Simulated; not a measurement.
**Cs$_{15}$Se$_{8}$ (cell charge −1, with a compensating background) (cell with a defect): density, localisation and related maps**

Input

```
crystal:
  lattice:
    - [5.8619123539, -3.3843766755, -9.568831341]
    - [-5.8619123539, -3.3843766755, -9.568831341]
    - [0.0, 6.7687533509, -9.5688313411]
  atoms:
    - { symbol: Cs, position: [0.1175009407, 0.1311906012, 0.6188394396] }
    - { symbol: Cs, position: [0.6256869698, 0.1243484709, 0.1243484709] }
    - { symbol: Cs, position: [0.6325346243, 0.1312106615, 0.6188123925] }
    - { symbol: Cs, position: [0.1175009407, 0.6188394396, 0.1311906012] }
    - { symbol: Cs, position: [0.1243535713, 0.6256775341, 0.6256775341] }
    - { symbol: Cs, position: [0.6325346243, 0.6188123925, 0.1312106615] }
    - { symbol: Cs, position: [0.6318547014, 0.6181650408, 0.6181650408] }
    - { symbol: Cs, position: [0.3743130006, 0.3756515644, 0.3756515644] }
    - { symbol: Cs, position: [0.3674657608, 0.3687897774, 0.8811871379] }
    - { symbol: Cs, position: [0.9999995655, 0.2500004202, 0.2500004202] }
    - { symbol: Cs, position: [0.8824986887, 0.3688098478, 0.8811601249] }
    - { symbol: Cs, position: [0.3674657608, 0.8811871379, 0.3687897774] }
    - { symbol: Cs, position: [0.3681457089, 0.8818345498, 0.8818345498] }
    - { symbol: Cs, position: [0.8824986887, 0.8811601249, 0.3688098478] }
    - { symbol: Cs, position: [0.8756464456, 0.874322429, 0.874322429] }
    - { symbol: Se, position: [0.499999814, 0.4992368871, 0.0007634622] }
    - { symbol: Se, position: [0.4938279933, 0.501804726, 0.501804726] }
    - { symbol: Se, position: [0.9999994798, 0.5079783319, -0.0079772529] }
    - { symbol: Se, position: [1.0025592127, 0.5017955645, 0.5017955645] }
    - { symbol: Se, position: [0.5061734187, 0.9981945666, -0.0018054334] }
    - { symbol: Se, position: [0.499999814, 1.0007634622, 0.4992368871] }
    - { symbol: Se, position: [0.9974407955, 0.9982037224, -0.0017962776] }
    - { symbol: Se, position: [0.9999994798, 0.9920227471, 0.5079783319] }
total_charge: -1
basis:
  ecutwfc: 420
kpoints:
  mp_grid: { grid: [3, 3, 3] }
hamiltonian:
  xc: pbesol
scf:
  occupations: { method: gaussian, width: 0.05 }
output:
  forces: true
  stress: true
  eigenvalues: true
  write_density: true
  write_potential: true
  elf: true
  volumetric_format: npy
```

Run with:

```sh
dft run input.yaml --threads 4 --pin off --max-ram 9216MiB --backend cpu --events-out ev --progress --plain --runs-dir out
```

Not relaxed (largest force 1.2 eV/Å).

Method: DFT PBEsol, scalar-relativistic, plane waves, PAW.

In a PAW calculation such maps are meaningful between the atoms, not at the nuclei.

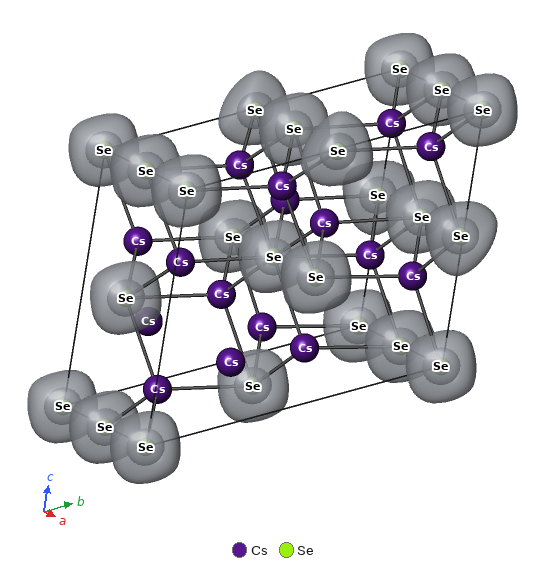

Figure 1. Isosurface of the ELF at 0.75 (grey), seen slightly off an axis. Core shells and regions of very low density are left out. Sticks mark near contacts.

Q: Identify the bonds, lone pairs and shells in this picture.

A: At this value the surface marks out eight regions wrapped around Se (the valence shell of each), counted in one cell of 23 atoms. Regions shared between cells count once. Along the contacts the grid gives the following. Cs–Se (3.02 Å): the ELF is about 0.20 at the midpoint: a largely ionic contact. Cs–Se (3.51 Å): the ELF is about 0.15 at the midpoint; an ionic contact with no shared pair.

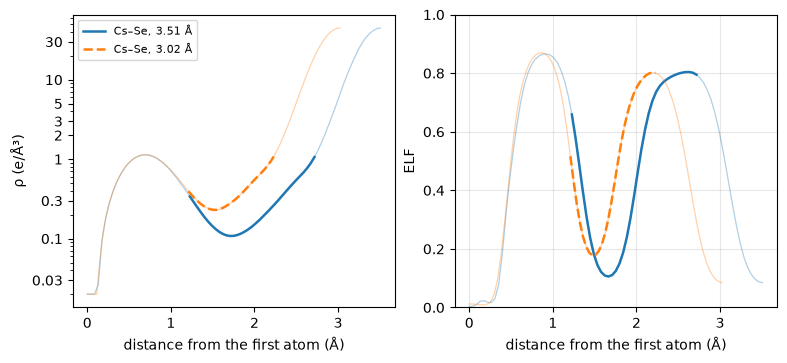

Figure 2. Valence pseudo-density and ELF along straight lines between neighbouring atoms. Thin, pale parts lie inside the atomic spheres.

Q: What kind of bonding do the profiles show?

A: Cs–Se (3.51 Å): the density is about 0.11 e/Å³ at the midpoint; the ELF is about 0.15 at the midpoint; a largely ionic contact.
Cs–Se (3.02 Å): ρ is about 0.23 e/Å³ halfway; the ELF is about 0.20 at the midpoint; a largely ionic contact.

Q: Metal or insulator at this level of theory?

A: It is gapped, with a Kohn–Sham gap of 1.4 eV at the computed k-points, an upper bound to the gap of this method.

Time and hardware: the PBEsol single point behind this (23 atoms in its input) took 3 min (wall time) on 4 threads of Intel Xeon at 2.5 GHz (Skylake/Cascade Lake), with a peak memory of 4.4 GiB. The host was shared with other jobs. The program was a development build.
